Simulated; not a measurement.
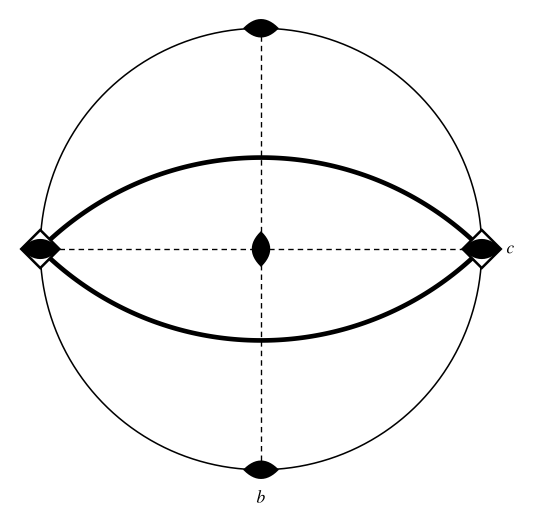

Stereographic projection: heavy lines are mirror planes (a heavy rim: a mirror in the plane of the page); lens, triangle, square and hexagon are 2-, 3-, 4- and 6-fold axes, a lens in an open square is −4, a triangle in an open hexagon −6; thin dashed diameters join the ends of axes that lie in the page; a small open circle marks inversion. The a axis points at the viewer. Computed from the symmetry operations of a computed or model structure of composition NaGaTe2.

Name the crystal class.

Answer. -42m (D2d), order 8, tetragonal system: one −4 axis, two twofold axes, two mirror planes.

Can such a crystal be piezoelectric, pyroelectric or chiral?

Answer. It is not centrosymmetric; not polar, but piezoelectricity is allowed; it is not chiral.

Cost: the PBE single point behind this (16 atoms in its input) needed 2.2 s (wall time) on 4 threads of Intel Xeon 6975P-C (Granite Rapids). The host was shared, and the program was a development build.
